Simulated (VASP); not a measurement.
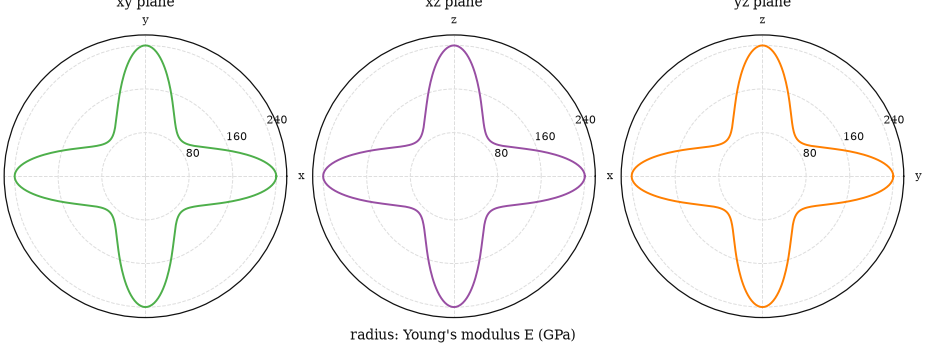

The figure shows the Young's modulus as a function of direction in the xy, xz and yz planes.

Computed with VASP 6.6.1: plane-wave DFT, no spin polarisation; elastic constants in Voigt order on the axes of the given cell. Level: PBEsol.

> For which of these solids was it computed?
A. YS, Fm-3m (No. 225), 20.5 Å³/atom
B. GaP, F-43m (No. 216), 20.1 Å³/atom
C. SnS, Fm-3m (No. 225), 23.5 Å³/atom

A, YS: E along x, y, z: 240, 240, 240 GPa. The others give: GaP, E along x, y, z: 97.6, 97.6, 97.6 GPa; SnS, E along x, y, z: 158, 158, 158 GPa.

Run times: 3 timed runs behind this (inputs of 2 atoms) took 8.2 to 39 min of wall time each, on one MPI rank of various AMD EPYC and Intel Xeon processors. The hosts were shared with other jobs, which can slow a run.
